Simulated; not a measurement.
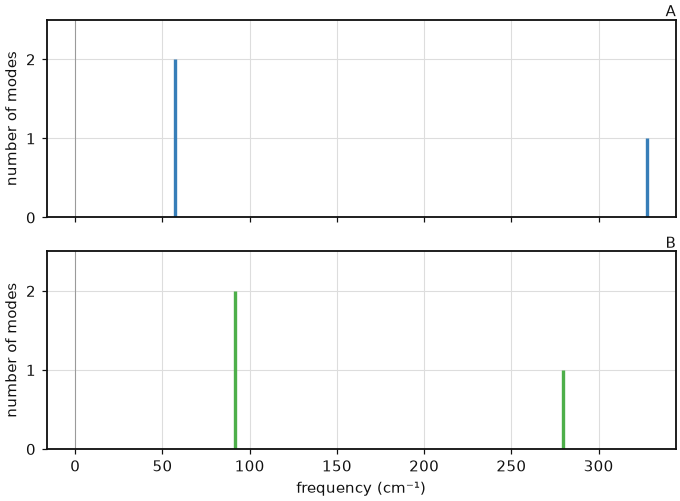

The figure compares two calculations of the zone-centre optical phonon frequencies (the three acoustic modes are left out). The first is for Ti, space group P6_3/mmc (No. 194).

Cell as given: a = 2.696 Å, b = 2.696 Å, c = 4.325 Å, α = 90.00°, β = 90.00°, γ = 120.00°; 2 atoms.

Calculation: harmonic phonon frequencies at the zone centre with atoms at rest in the given cell, without the long-range term of polar modes, the three translations left out, imaginary frequencies are negative; plane waves with PAW datasets, Γ-centred k mesh. Level: PBEsol, no spin polarisation.

```csv
setting,value
wave cutoff,420 eV
k mesh,18×18×10
occupations,Fermi–Dirac
smearing width,0.15 eV
pressure,35 GPa
phonon method,linear response
```

In the second, the cell is expanded by 8.9 % in volume, to 14.83 Å³/atom, with shape and atoms relaxed (pressure 18 GPa against 35).

Which of A and B is the second calculation, and what did the change do?

Answer. B. The highest mode falls from 327.7 to 279.3 cm⁻¹ (−15 %) and the lowest optical mode rises from 56.9 to 91.7 cm⁻¹ (+61 %). The shift of the highest mode amounts to a Grüneisen parameter of 1.87.

For both, limits of the calculation: metal sensitive to the k mesh.

Run times: of two timed runs behind this (PBEsol phonon), the shorter took 35 s of wall time and the longer 39 s, on one thread of Intel Xeon 6975P-C (Granite Rapids). Launch command: `dft run input.yaml --threads 1 --pin off --max-ram 3072MiB --backend cpu --events-out ev --progress --plain --runs-dir out`. The hosts were shared with other jobs. The program was a development build.
